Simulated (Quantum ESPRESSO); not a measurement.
# Electronic-structure run, with input and output: MoS$_{2}$ (part 1 of 2)

System: MoS$_{2}$ (P-6m2, 3 atoms in the cell).
Method: Kohn-Sham DFT of a periodic cell, LDA, GBRV 1.5 LDA, no spin polarisation (Quantum ESPRESSO 7.5).

The structure derives from a Materials Project entry.

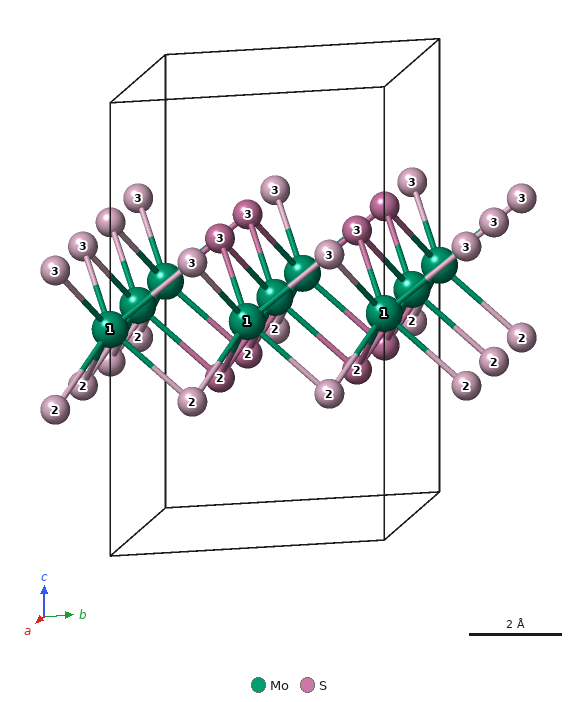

Figure 1. The structure as given in the input (ball-and-stick view of the 2 × 2 repeat of the cell, with the vacuum cut short, seen slightly off an axis; neighbours outside the cell are drawn fainter; atoms are numbered from 1 in the order of the input).

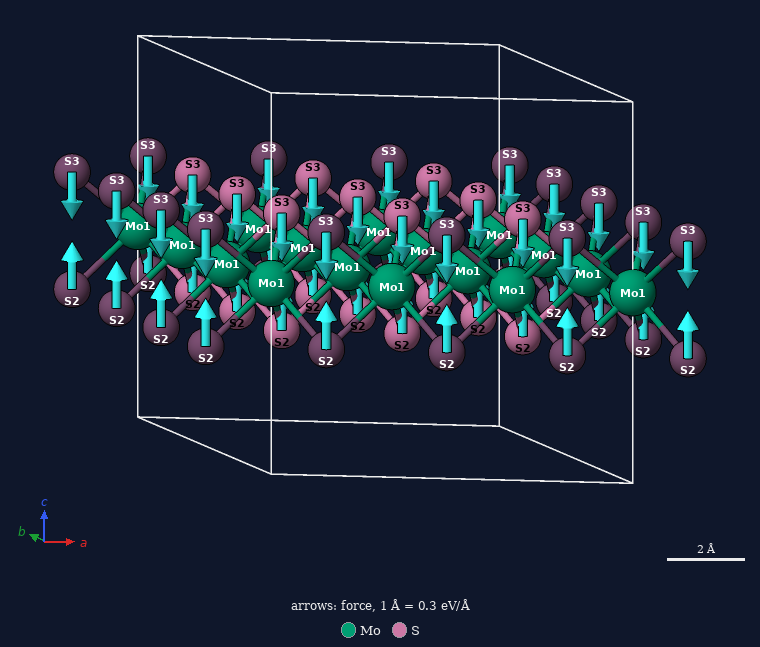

Figure 2. Forces on the atoms as teal arrows (ball-and-stick view of the 3 × 3 repeat of the cell, with the vacuum cut short, seen slightly off an axis; neighbours outside the cell are drawn fainter; atoms are numbered from 1 in the order of the input). The largest act on S2, S3 (0.39 eV/Å). The geometry is not a stationary point of this energy.

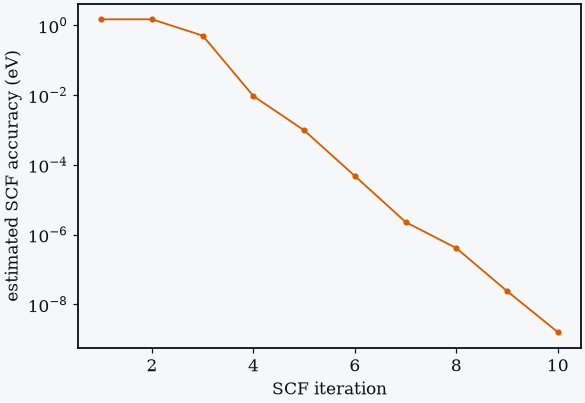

Figure 3. Convergence of the self-consistent field: estimated SCF accuracy against the iteration. The field takes 10 iterations in all.

The input and output of the run follow.

Input file:
```
&CONTROL
  calculation = 'scf'
  prefix = 'pwscf'
  outdir = './tmp'
  pseudo_dir = './pseudo'
  tprnfor = .true.
  tstress = .true.
  disk_io = 'low'
/
&SYSTEM
  ibrav = 0
  celldm(1) = 8
  nat = 3
  ntyp = 2
  ecutwfc = 45
  ecutrho = 360
  nbnd = 20
  occupations = 'smearing'
  smearing = 'fd'
  degauss = 0.00367493
/
&ELECTRONS
  conv_thr = 6d-10
  electron_maxstep = 120
  mixing_beta = 0.5
/
ATOMIC_SPECIES
Mo    95.9500 mo_lda_v1.uspp.F.UPF
S     32.0600 s_lda_v1.4.uspp.F.UPF
CELL_PARAMETERS alat
  0.7521407802045   0.0000000000000   0.0000000000000
 -0.3760703901022   0.6513730228704   0.0000000000000
  0.0000000000000   0.0000000000000   4.0947057981814
ATOMIC_POSITIONS crystal
Mo     0.0000000000    0.0000000000    0.0000000000
S      0.3333333333    0.6666666667    0.9105070200
S      0.3333333333    0.6666666667    0.0894929800
K_POINTS automatic
10 10 2 0 0 0
```

File bands.in:
```
&CONTROL
  calculation = 'bands'
  prefix = 'pwscf'
  outdir = './tmp'
  pseudo_dir = './pseudo'
  disk_io = 'low'
  verbosity = 'high'
/
&SYSTEM
  ibrav = 0
  celldm(1) = 8
  nat = 3
  ntyp = 2
  ecutwfc = 45
  ecutrho = 360
  nbnd = 20
  occupations = 'smearing'
  smearing = 'fd'
  degauss = 0.00367493
/
&ELECTRONS
  conv_thr = 1d-08
  electron_maxstep = 120
  mixing_beta = 0.5
  diago_full_acc = .true.
  startingwfc = 'random'
/
ATOMIC_SPECIES
Mo    95.9500 mo_lda_v1.uspp.F.UPF
S     32.0600 s_lda_v1.4.uspp.F.UPF
CELL_PARAMETERS alat
  0.7521407802045   0.0000000000000   0.0000000000000
 -0.3760703901022   0.6513730228704   0.0000000000000
  0.0000000000000   0.0000000000000   4.0947057981814
ATOMIC_POSITIONS crystal
Mo     0.0000000000    0.0000000000    0.0000000000
S      0.3333333333    0.6666666667    0.9105070200
S      0.3333333333    0.6666666667    0.0894929800
K_POINTS crystal
60
 0.0000000000  0.0000000000  0.0000000000 1
 0.0555555556  0.0000000000  0.0000000000 1
 0.1111111111  0.0000000000  0.0000000000 1
 0.1666666667  0.0000000000  0.0000000000 1
 0.2222222222  0.0000000000  0.0000000000 1
 0.2777777778  0.0000000000  0.0000000000 1
 0.3333333333  0.0000000000  0.0000000000 1
 0.3888888889  0.0000000000  0.0000000000 1
 0.4444444444  0.0000000000  0.0000000000 1
 0.5000000000  0.0000000000  0.0000000000 1
 0.4666666667  0.0666666667  0.0000000000 1
 0.4333333333  0.1333333333  0.0000000000 1
 0.4000000000  0.2000000000  0.0000000000 1
 0.3666666667  0.2666666667  0.0000000000 1
 0.3333333333  0.3333333333  0.0000000000 1
 0.3030303030  0.3030303030  0.0000000000 1
 0.2727272727  0.2727272727  0.0000000000 1
 0.2424242424  0.2424242424  0.0000000000 1
 0.2121212121  0.2121212121  0.0000000000 1
 0.1818181818  0.1818181818  0.0000000000 1
 0.1515151515  0.1515151515  0.0000000000 1
 0.1212121212  0.1212121212  0.0000000000 1
 0.0909090909  0.0909090909  0.0000000000 1
 0.0606060606  0.0606060606  0.0000000000 1
 0.0303030303  0.0303030303  0.0000000000 1
 0.0000000000  0.0000000000  0.0000000000 1
 0.0000000000  0.0000000000  0.5000000000 1
 0.0500000000  0.0000000000  0.5000000000 1
 0.1000000000  0.0000000000  0.5000000000 1
 0.1500000000  0.0000000000  0.5000000000 1
 0.2000000000  0.0000000000  0.5000000000 1
 0.2500000000  0.0000000000  0.5000000000 1
 0.3000000000  0.0000000000  0.5000000000 1
 0.3500000000  0.0000000000  0.5000000000 1
 0.4000000000  0.0000000000  0.5000000000 1
 0.4500000000  0.0000000000  0.5000000000 1
 0.5000000000  0.0000000000  0.5000000000 1
 0.4722222222  0.0555555556  0.5000000000 1
 0.4444444444  0.1111111111  0.5000000000 1
 0.4166666667  0.1666666667  0.5000000000 1
 0.3888888889  0.2222222222  0.5000000000 1
 0.3611111111  0.2777777778  0.5000000000 1
 0.3333333333  0.3333333333  0.5000000000 1
 0.3076923077  0.3076923077  0.5000000000 1
 0.2820512821  0.2820512821  0.5000000000 1
 0.2564102564  0.2564102564  0.5000000000 1
 0.2307692308  0.2307692308  0.5000000000 1
 0.2051282051  0.2051282051  0.5000000000 1
 0.1794871795  0.1794871795  0.5000000000 1
 0.1538461538  0.1538461538  0.5000000000 1
 0.1282051282  0.1282051282  0.5000000000 1
 0.1025641026  0.1025641026  0.5000000000 1
 0.0769230769  0.0769230769  0.5000000000 1
 0.0512820513  0.0512820513  0.5000000000 1
 0.0256410256  0.0256410256  0.5000000000 1
 0.0000000000  0.0000000000  0.5000000000 1
 0.5000000000  0.0000000000  0.5000000000 1
 0.5000000000  0.0000000000  0.0000000000 1
 0.3333333333  0.3333333333  0.0000000000 1
 0.3333333333  0.3333333333  0.5000000000 1
```

Launched with:
```bash
OMP_NUM_THREADS=1 mpirun -n 2 pw.x -nk 2 -in pw.in > pw.out
OMP_NUM_THREADS=1 mpirun -n 2 pw.x -nk 2 -in bands.in > bands.out
```

What the program printed:
```
This program is part of the open-source Quantum ESPRESSO suite
     for quantum simulation of materials; please cite
         "P. Giannozzi et al., J. Phys.:Condens. Matter 21 395502 (2009);
         "P. Giannozzi et al., J. Phys.:Condens. Matter 29 465901 (2017);
         "P. Giannozzi et al., J. Chem. Phys. 152 154105 (2020);
          URL
     in publications or presentations arising from this work. More details at

     Message from routine setup:
     using ibrav=0 with symmetry is DISCOURAGED, use correct ibrav instead

     K-points division:     npool     =       2
     Subspace diagonalization in iterative solution of the eigenvalue problem:
     a serial algorithm will be used

     G-vector sticks info
     --------------------
     sticks:   dense  smooth     PW     G-vecs:    dense   smooth      PW
     Sum         913     439    139               118481    41773    6815

     Using Slab Decomposition

     bravais-lattice index     =            0
     lattice parameter (alat)  =       8.0000  a.u.
     unit-cell volume          =    1027.1209 (a.u.)^3
     number of atoms/cell      =            3
     number of atomic types    =            2
     number of electrons       =        26.00
     number of Kohn-Sham states=           20
     kinetic-energy cutoff     =      45.0000  Ry
     charge density cutoff     =     360.0000  Ry
     scf convergence threshold =      6.0E-10
     mixing beta               =       0.5000
     number of iterations used =            8  plain     mixing
     Exchange-correlation=  SLA  PZ   NOGX NOGC
                           (   1   1   0   0   0   0   0)

     celldm(1)=   8.000000  celldm(2)=   0.000000  celldm(3)=   0.000000
     celldm(4)=   0.000000  celldm(5)=   0.000000  celldm(6)=   0.000000

     crystal axes: (cart. coord. in units of alat)
               a(1) = (   0.752141   0.000000   0.000000 )
               a(2) = (  -0.376070   0.651373   0.000000 )
               a(3) = (   0.000000   0.000000   4.094706 )

     reciprocal axes: (cart. coord. in units 2 pi/alat)
               b(1) = (  1.329538  0.767609 -0.000000 )
               b(2) = (  0.000000  1.535219  0.000000 )
               b(3) = (  0.000000 -0.000000  0.244218 )

     PseudoPot. # 1 for Mo read from file:
     mo_lda_v1.uspp.F.UPF
     Pseudo is Ultrasoft + core correction, Zval = 14.0
     Generated by new atomic code, or converted to UPF format
     Using radial grid of  889 points,  6 beta functions with:
                l(1) =   0
                l(2) =   0
                l(3) =   1
                l(4) =   1
                l(5) =   2
                l(6) =   2
     Q(r) pseudized with  6 coefficients,  rinner =    1.000   1.000   1.000
                                                       1.000   1.000

     PseudoPot. # 2 for S  read from file:
     s_lda_v1.4.uspp.F.UPF
     Pseudo is Ultrasoft + core correction, Zval =  6.0
     Generated by new atomic code, or converted to UPF format
     Using radial grid of  907 points,  6 beta functions with:
                l(1) =   0
                l(2) =   0
                l(3) =   1
                l(4) =   1
                l(5) =   2
                l(6) =   2
     Q(r) pseudized with  8 coefficients,  rinner =    1.300   1.300   1.300
                                                       1.300   1.300

     atomic species   valence    mass     pseudopotential
     Mo               14.00    95.95000     Mo( 1.00)
     S                 6.00    32.06000     S ( 1.00)

     12 Sym. Ops. (no inversion) found

   Cartesian axes

     site n.     atom                  positions (alat units)
         1        Mo     tau(   1) = (   0.0000000   0.0000000   0.0000000  )
         2        S      tau(   2) = (  -0.0000000   0.4342487   3.7282584  )
         3        S      tau(   3) = (  -0.0000000   0.4342487   0.3664474  )

     number of k points=    28  Fermi-Dirac smearing, width (Ry)=  0.0037
                       cart. coord. in units 2pi/alat
        k(    1) = (   0.0000000   0.0000000   0.0000000), wk =   0.0100000
        k(    2) = (   0.0000000   0.0000000  -0.1221089), wk =   0.0100000
        k(    3) = (   0.0000000   0.1535219   0.0000000), wk =   0.0600000
        k(    4) = (   0.0000000   0.1535219  -0.1221089), wk =   0.0600000
        k(    5) = (   0.0000000   0.3070437   0.0000000), wk =   0.0600000
        k(    6) = (   0.0000000   0.3070437  -0.1221089), wk =   0.0600000
        k(    7) = (   0.0000000   0.4605656   0.0000000), wk =   0.0600000
        k(    8) = (   0.0000000   0.4605656  -0.1221089), wk =   0.0600000
        k(    9) = (   0.0000000   0.6140875   0.0000000), wk =   0.0600000
        k(   10) = (   0.0000000   0.6140875  -0.1221089), wk =   0.0600000
        k(   11) = (   0.0000000  -0.7676093   0.0000000), wk =   0.0300000
        k(   12) = (   0.0000000  -0.7676093  -0.1221089), wk =   0.0300000
        k(   13) = (   0.1329538   0.2302828   0.0000000), wk =   0.0600000
        k(   14) = (   0.1329538   0.2302828  -0.1221089), wk =   0.0600000
        k(   15) = (   0.1329538   0.3838047   0.0000000), wk =   0.1200000
        k(   16) = (   0.1329538   0.3838047  -0.1221089), wk =   0.1200000
        k(   17) = (   0.1329538   0.5373265   0.0000000), wk =   0.1200000
        k(   18) = (   0.1329538   0.5373265  -0.1221089), wk =   0.1200000
        k(   19) = (   0.1329538   0.6908484   0.0000000), wk =   0.1200000
        k(   20) = (   0.1329538   0.6908484  -0.1221089), wk =   0.1200000
        k(   21) = (   0.2659077   0.4605656   0.0000000), wk =   0.0600000
        k(   22) = (   0.2659077   0.4605656  -0.1221089), wk =   0.0600000
        k(   23) = (   0.2659077   0.6140875   0.0000000), wk =   0.1200000
        k(   24) = (   0.2659077   0.6140875  -0.1221089), wk =   0.1200000
        k(   25) = (   0.2659077   0.7676093   0.0000000), wk =   0.0600000
        k(   26) = (   0.2659077   0.7676093  -0.1221089), wk =   0.0600000
        k(   27) = (   0.3988615   0.6908484   0.0000000), wk =   0.0600000
        k(   28) = (   0.3988615   0.6908484  -0.1221089), wk =   0.0600000

     Dense  grid:   118481 G-vectors     FFT dimensions: (  40,  40, 200)

     Smooth grid:    41773 G-vectors     FFT dimensions: (  25,  25, 144)

     Initial potential from superposition of free atoms

     starting charge      25.9991, renormalised to      26.0000

     negative rho (up, down):  8.264E-04 0.000E+00
     Starting wfcs are   21 randomized atomic wfcs

     Self-consistent Calculation

     iteration #  1     ecut=    45.00 Ry     beta= 0.50
     Davidson diagonalization with overlap
     ethr =  1.00E-02,  avg # of iterations =  5.5

     Threshold (ethr) on eigenvalues was too large:
     Diagonalizing with lowered threshold

     Davidson diagonalization with overlap
     ethr =  3.32E-04,  avg # of iterations =  5.6

     negative rho (up, down):  8.467E-04 0.000E+00

     total energy              =    -187.85602236 Ry
     estimated scf accuracy    <       0.11198928 Ry

     iteration #  2     ecut=    45.00 Ry     beta= 0.50
     Davidson diagonalization with overlap
     ethr =  4.31E-04,  avg # of iterations =  7.0
```

A run of the LDA band structure behind this (3 atoms in its input) took 1.9 min on 2 MPI ranks of Arm Neoverse V1. The host was shared with other jobs.
